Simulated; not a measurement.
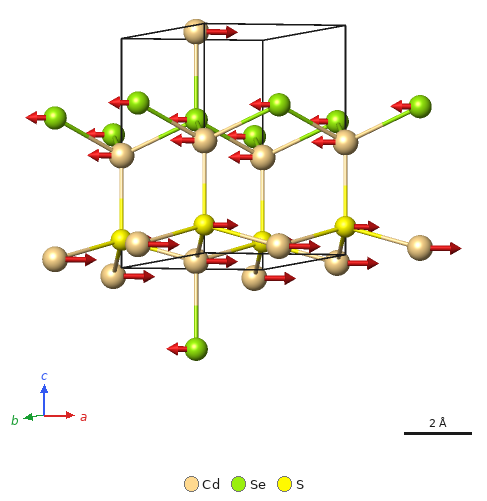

The lowest optical mode of solid Cd2SeS, space group P3m1 (No. 156), at the zone centre. The red arrows give the relative displacements of the atoms. Style: ball-and-stick. Shown: the cell of the calculation, from a free direction.

Method: DFT PBE, scalar-relativistic, plane waves, PAW.

The input:
```yaml
crystal:
  lattice:
    - [4.2874894095, 0.0, 0.0]
    - [-2.1437447048, 3.7130747471, 0.0]
    - [0.0, 0.0, 6.9974280276]
  atoms:
    - { symbol: Cd, position: [0.0, 0.0, 0.4891761647] }
    - { symbol: Cd, position: [0.3333333333, 0.6666666667, 0.01043429] }
    - { symbol: Se, position: [0.3333333333, 0.6666666667, 0.6264172807] }
    - { symbol: S, position: [0.0, 0.0, 0.1219712845] }
basis:
  ecutwfc: 420
kpoints:
  mp_grid: { grid: [6, 6, 4] }
hamiltonian:
  xc: pbe
scf:
  occupations: { method: fixed }
output:
  eigenvalues: true
phonons:
  method: dfpt
  dielectric: true
  rigid_motions: translations
  eigenvectors: true
  qmesh: [2, 2, 1]
  temperatures: { t_max: 1000, t_step: 100 }
  qpath:
    path:
      - [[0.0, 0.0, 0.0], [0.5, 0.0, 0.0], [0.33333333, 0.33333333, 0.0], [0.0, 0.0, 0.0], [0.0, 0.0, 0.5], [0.5, 0.0, 0.5], [0.33333333, 0.33333333, 0.5], [0.0, 0.0, 0.5]]
      - [[0.5, 0.0, 0.5], [0.5, 0.0, 0.0]]
      - [[0.33333333, 0.33333333, 0.5], [0.33333333, 0.33333333, 0.0]]
    npoints: 8
```

Run as
```bash
dft run input.yaml --threads 1 --pin off --max-ram 2560MiB --backend cpu --events-out ev --progress --plain --runs-dir out
```

Frequencies are those without the non-analytic (LO–TO) term.

### Is the structure stable against all modes at this point?

Yes: this softest mode has a real frequency, and so have all others here. That speaks for this wave vector alone: the rest of the zone isn't judged here. This is the E mode (doubly degenerate; one member of the set is drawn) at 38 cm⁻¹, the lowest optical level, infrared- and Raman-active by symmetry. The Cd (1b) and S sublattices move against the Cd (1a) and Se sublattices, along a; it mainly bends the Cd–Se, Cd–S bonds; the kinetic energy is shared as Cd 76 %, Se 15 %, S 9 %.

The PBE phonon run behind this took 7.5 min on one thread of Intel Xeon 6975P-C (Granite Rapids), with a peak memory of 1.8 GiB. The host was shared, and the program was a development build.
